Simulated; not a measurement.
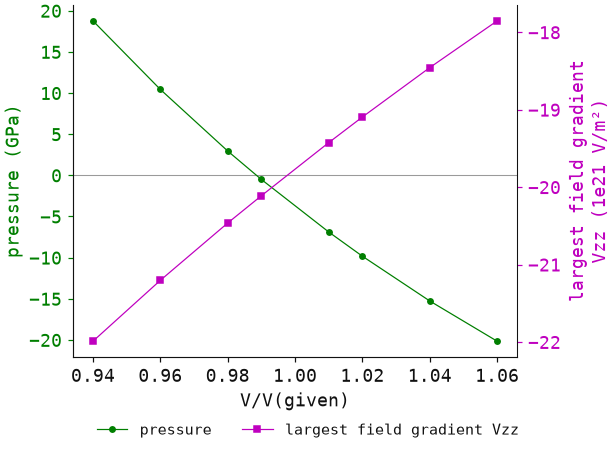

The figure shows the pressure and largest field gradient Vzz against V/V(given) for TaN, space group P-62m (No. 189).

Cell as given: a = 5.196 Å, b = 5.196 Å, c = 2.911 Å, α = 90.00°, β = 90.00°, γ = 120.00°; 6 atoms.

How it was computed, with an electronic-structure code: periodic Kohn-Sham DFT of a crystal at fixed atoms, scaled to the stated factor times the given cell; pressure positive in compression. Level: PBEsol.

method frozen-core PAW; relativity scalar; k mesh 6×6×9; occupations Fermi–Dirac; smearing width 0.01 eV; wave cutoff 420 eV; PAW set soft_2.

V(given) is 11.34 Å³/atom.

Give the values behind the plot as a table.

```csv
V/V(given),pressure (GPa),largest field gradient Vzz (1e21 V/m²)
0.94,18.8,-21.990
0.96,10.4,-21.204
0.98,2.9,-20.464
0.99,-0.5,-20.112
1.01,-6.9,-19.426
1.02,-9.8,-19.095
1.04,-15.3,-18.457
1.06,-20.2,-17.854
```

Limits of the calculation: PAW files made with PBE; field gradient without spin-orbit coupling on heavy atoms; no gap: field gradients move with the k mesh; no spin-orbit coupling on heavy atoms; shape and atomic fractions are frozen while scaling, which makes layered, chain and framework solids too stiff.

Time and hardware: 8 timed runs behind this (inputs of 6 atoms) took 5.1 to 6 s of wall time each (median 5.6 s), on 2 threads of Arm Neoverse V1. Launch command: `dft run input.yaml --threads 2 --pin off --max-ram 8192MiB --backend cpu --events-out ev --progress --plain --runs-dir out`. The hosts were shared with other jobs. The program was a development build.
